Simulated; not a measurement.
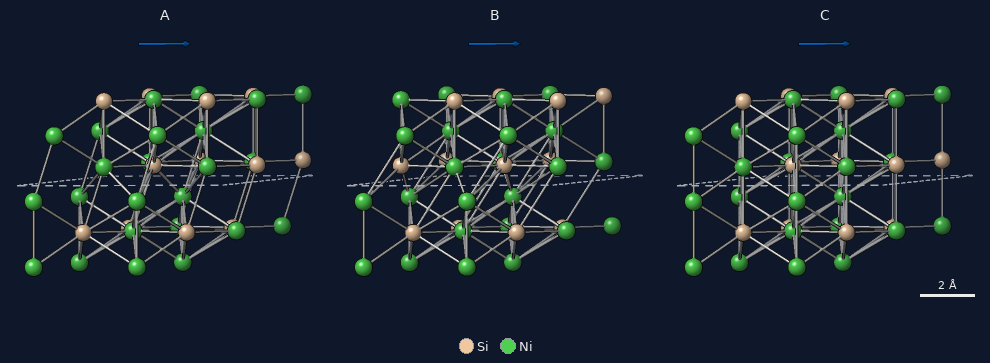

A crystal of SiNi2 (P6_3/mmc): the crystal above a cut along the (0 0 1) plane of the conventional cell (between a plane of Ni below and one of Ni/Si above, 1.23 Å apart) is slid rigidly by fractions of an in-plane lattice vector 3.87 Å long (a generalised stacking fault). One cut stands in each cell, which starts 9.8 Å high; nothing is relaxed, and the dashed outline marks the cut, the arrow on top the direction of slip. A ball-and-stick model of the layers on both sides of the cut, seen from the side, nearly along the cut plane.

Computed with DFT PBEsol, scalar-relativistic, plane waves, PAW. Settings: plane-wave cutoff 420 eV; k-point mesh 14 × 14 × 5; occupations gaussian; smearing width 0.15 eV; no spin polarisation. Energies (free energies at the smearing named) are counted from the relaxed crystal.

### Rank the frames from lowest to highest energy.

Lowest first: C (the slip 0.00, 0 mJ/m²), A (the slip 0.20, 1741 mJ/m²), B (the slip 0.40, 8757 mJ/m²). Over the whole scan: the curve starts and ends at zero, since a full lattice vector restores the crystal. Its highest computed point is 8757 mJ/m² at slip 0.40 and 0.60. The points are too sparse to place its extrema closely. Relaxation across the fault would lower the values.

Cost: 4 of the runs behind this (PBEsol single point; inputs of 12 atoms) took 24 s to 4.8 min of wall time each, on 2 threads of Intel Xeon Platinum 8259CL (Skylake/Cascade Lake). Launch command: `dft run input.yaml --threads 2 --pin off --max-ram 5120MiB --backend cpu --events-out ev --progress --plain --runs-dir out`. The hosts were shared, and the program was a development build.
